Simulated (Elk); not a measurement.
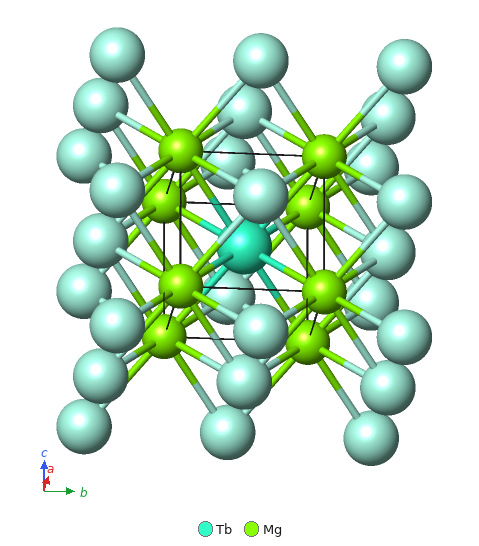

The image is a ball-and-stick drawing of a crystal, viewed from a general direction. The edges of the conventional unit cell are marked. Atoms just outside the outline that bond to atoms inside are added, in fainter colours. Cell: a = 3.773 Å, b = 3.773 Å, c = 3.773 Å, α = 90.00°, β = 90.00°, γ = 90.00°.

What does the picture show?

- Its composition is TbMg.
- The atoms follow space group Pm-3m (No. 221); the Bravais lattice is primitive cubic.
- The structure is of the kind named caesium chloride (CsCl, B2) type.
- There are 2 atoms in the cell: 1 Tb, 1 Mg.
- The Tb atoms are each bonded to eight Mg in a cubic arrangement at about 3.3 Å. Mg bonds to eight Tb in a cubic arrangement at about 3.3 Å.
- The bonds build a three-dimensional framework.

Provenance: a structure listed in the Materials Project. The cell was then strained or its atoms displaced on purpose. It went into a calculation with Elk.

The Elk run behind this (2 atoms in its input) took 3 min of wall time on one thread (processor not recorded). Launch command: `OMP_NUM_THREADS=1 elk`.
